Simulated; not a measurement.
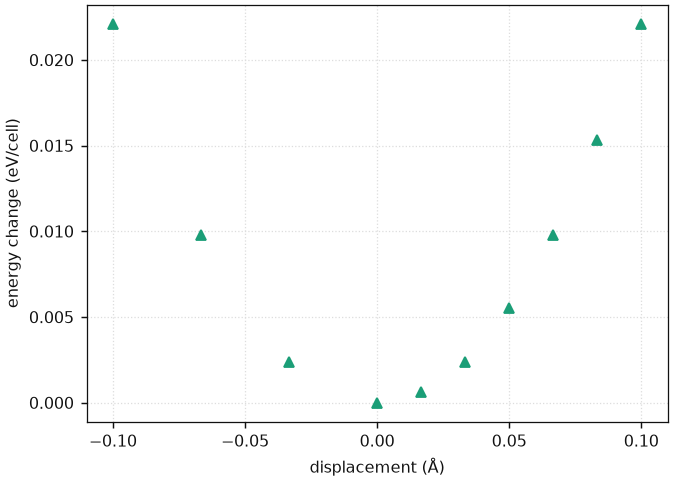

The plot gives the computed energy change against displacement for Al, space group Fm-3m (No. 225).

Starting cell:
```xyz
8
Lattice="-4.0480 4.0480 0.0000 -4.0480 0.0000 4.0480 0.0000 4.0480 4.0480" Properties=species:S:1:pos:R:3 pbc="T T T"
Al    0.0000    0.0000    0.0000
Al   -2.0240    2.0240    0.0000
Al   -2.0240    0.0000    2.0240
Al    0.0000    2.0240    2.0240
Al   -4.0480    2.0240    2.0240
Al   -2.0240    4.0480    2.0240
Al   -2.0240    2.0240    4.0480
Al   -4.0480    4.0480    4.0480
```

How it was computed, with an electronic-structure code: one atom of a crystal moved along a line, all else fixed, by plane-wave density functional theory with PAW datasets, free energies less that of the undisturbed cell, pressure positive in compression; scalar-relativistic. Level: PBE with D3(BJ), no spin polarisation.

| setting | value |
| --- | --- |
| wave cutoff | 420 eV |
| k mesh | 10×10×10 |
| occupations | Gaussian |
| smearing width | 0.15 eV |
| k shift | (0, 0, 0) (mesh steps) |
| start | as given |
| moved atom | 1 |
| direction | (0.7071, −0.7071, 0) (Cartesian unit vector) |

The points at displacement −0.0667, 0.0333 and 0.1 follow from computed ones by symmetry.

From this curve and the settings, what does the calculation give for the force along the direction (sum over moved atoms) and pressure at the same points?

The force along the direction (sum over moved atoms) falls from 0.4459 eV/Å at displacement −0.1000 Å to −0.4459 eV/Å at 0.1000 Å, and changes sign near 0.000 Å. The pressure goes from −3.684 GPa at displacement −0.1000 Å to −3.684 GPa at 0.1000 Å, not monotonically, with a low of −3.776 GPa at 0.0000 Å.

```csv
displacement (Å),force along the direction (sum over moved atoms) (eV/Å),pressure (GPa)
-0.1000,0.4459,-3.684
-0.0667,0.2951,-3.735
-0.0333,0.1467,-3.766
0.0000,0.0000,-3.776
0.0167,-0.0735,-3.774
0.0333,-0.1467,-3.766
0.0500,-0.2206,-3.753
0.0667,-0.2951,-3.735
0.0833,-0.3698,-3.713
0.1000,-0.4459,-3.684
```

Keep in mind: reference crystal is not relaxed.

Timing: 7 of the runs behind this (PBE+D3(BJ) single point; inputs of 8 atoms) needed 3.9 to 19 s of wall time each (median 14 s), on 2 threads of Intel Xeon Platinum 8259CL (Skylake/Cascade Lake). Launch command: `dft run input.yaml --threads 2 --pin off --max-ram 5120MiB --backend cpu --events-out ev --progress --plain --runs-dir out`. The hosts were shared, and the program was a development build.
